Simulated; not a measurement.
ZrO2

The calculation's input:

```
crystal:
  lattice:
    - [-2.0794332181, 1.9994550174, 5.0758435387]
    - [2.0794332181, -1.9994550174, 5.0758435387]
    - [2.0794332181, 1.9994550174, -5.0758435387]
  atoms:
    - { symbol: Zr, position: [0.0, 0.0, 0.0] }
    - { symbol: Zr, position: [0.75, 0.25, 0.5] }
    - { symbol: O, position: [0.7986006751, 0.7986006751, 0.0] }
    - { symbol: O, position: [0.2013993249, 0.2013993249, 0.0] }
    - { symbol: O, position: [0.9513993249, 0.4513993249, 0.5] }
    - { symbol: O, position: [0.5486006751, 0.0486006751, 0.5] }
basis:
  ecutwfc: 520.0
kpoints:
  mp_grid: { grid: [8, 8, 8] }
hamiltonian:
  xc: pbesol
  pseudopotentials: { kind: paw }
scf:
  occupations: { method: gaussian, width: 0.05 }
output:
  forces: true
  stress: true
  eigenvalues: true
  write_density: true
  write_potential: true
  elf: true
  volumetric_format: npy
```

Run with:

```sh
dft run input.yaml --threads 2 --pin off --max-ram 4096MiB --backend cpu --events-out ev --progress --plain --runs-dir out
```

Below, planes, directions and counts refer to the conventional cell (a = 4.00 Å, b = 4.16 Å, c = 10.15 Å, α = 90.00°, β = 90.00°, γ = 90.00°).

Space group Imma; a structure from a database of computed crystals, not necessarily the ambient phase; changed on purpose from its base cell (normal strain along x +0.0400, normal strain along z -0.0467); not relaxed (largest force 1.1 eV/Å); computed pressure about 4 GPa in this cell.

Method: DFT PBEsol, scalar-relativistic, plane waves, PAW.

Q: Predict the valence pseudo-density and electron localisation function between the atoms.

A: Zr–O (2.04 Å): the density is about 0.78 e/Å³ at the midpoint; the ELF peaks at about 0.80 in the valence shell of O, 0.6 Å from its nucleus, and drops to about 0.25 between the two atoms; no localised pair shows between them.

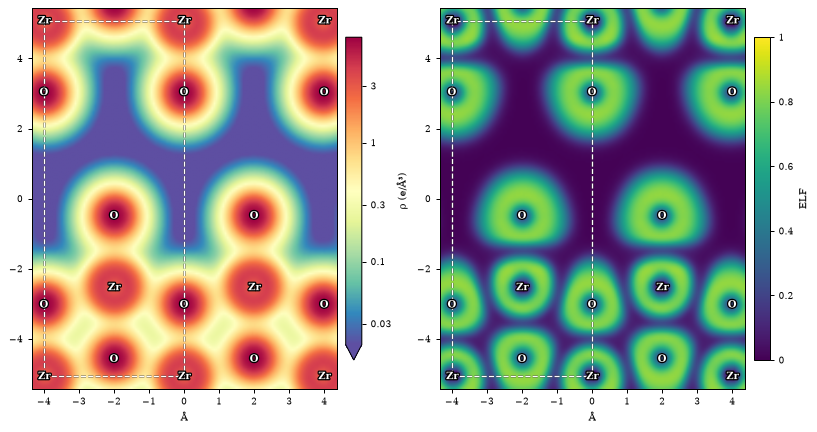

Computed valence pseudo-density and electron localisation function on the (010) plane of the conventional cell, in this order. 

Core electrons are frozen (PAW), and the valence fields are smoothed inside the atomic spheres.

Run time: the PBEsol single point behind this (6 atoms in its input) took 23 s (wall time) on 2 threads of Arm Neoverse N1, with a peak memory of 0.56 GiB. The host was shared, so the time is rough. The program was a development build.
